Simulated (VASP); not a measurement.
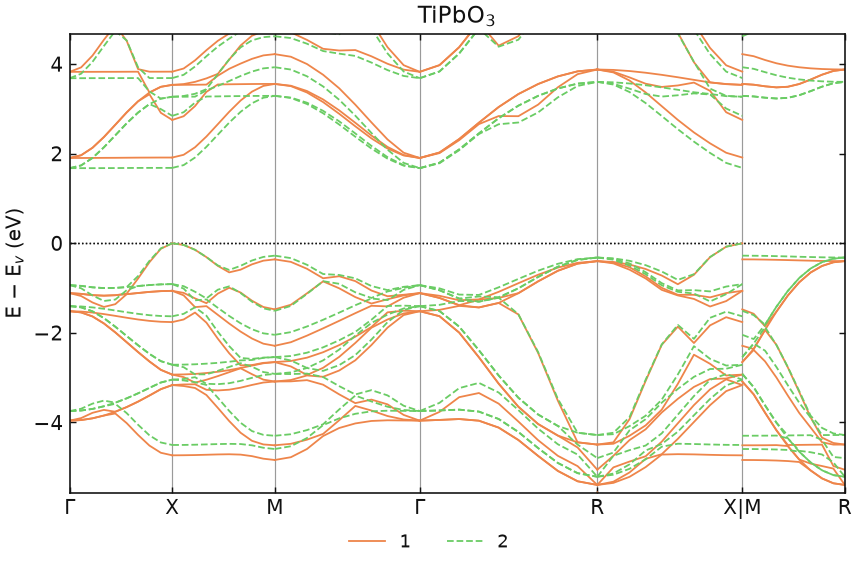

Band structures of cubic perovskite-type TiPbO₃, space group Pm-3m, 5 atoms in the cell (cubic a = 3.969 Å), by two methods on the same cell. Each is counted from its own valence-band top.

Which curve is which? The methods: RPBE, MS2.

1 is MS2; 2 is RPBE. MS2 gives a gap of 1.90 eV along the path and RPBE gives a gap of 1.68 eV along the path.

Settings. MS2: VASP PAW PBE potentials, release 64 (Pb_d, Ti_sv, O), no spin polarisation, no spin-orbit coupling, 7×7×7 k mesh, 520 eV cutoff, Fermi-Dirac smearing of 0.05 eV (VASP 6.6.1). RPBE: VASP PAW PBE potentials, release 64 (Pb_d, Ti_sv, O), no spin polarisation, no spin-orbit coupling, 7×7×7 k mesh, 520 eV cutoff, Fermi-Dirac smearing of 0.05 eV (VASP).

The cell is at 4 GPa in RPBE and −5 GPa in MS2. The PAW data sets were made with another functional. Spin-orbit coupling is left out, which matters for Pb. TiPbO3 is cubic only at high temperature; at room temperature it is distorted.

Wall time of the runs with 5 atoms in the input: RPBE band structure, 2.1 min; MS2 band structure, 4.5 min. They ran on one MPI rank of Intel Xeon Platinum 8488C (Sapphire Rapids). Launch command: `mpirun -np 1 vasp_std > vasp.out`. This isn't a like-for-like benchmark. The hosts were shared with other jobs, which can slow a run.
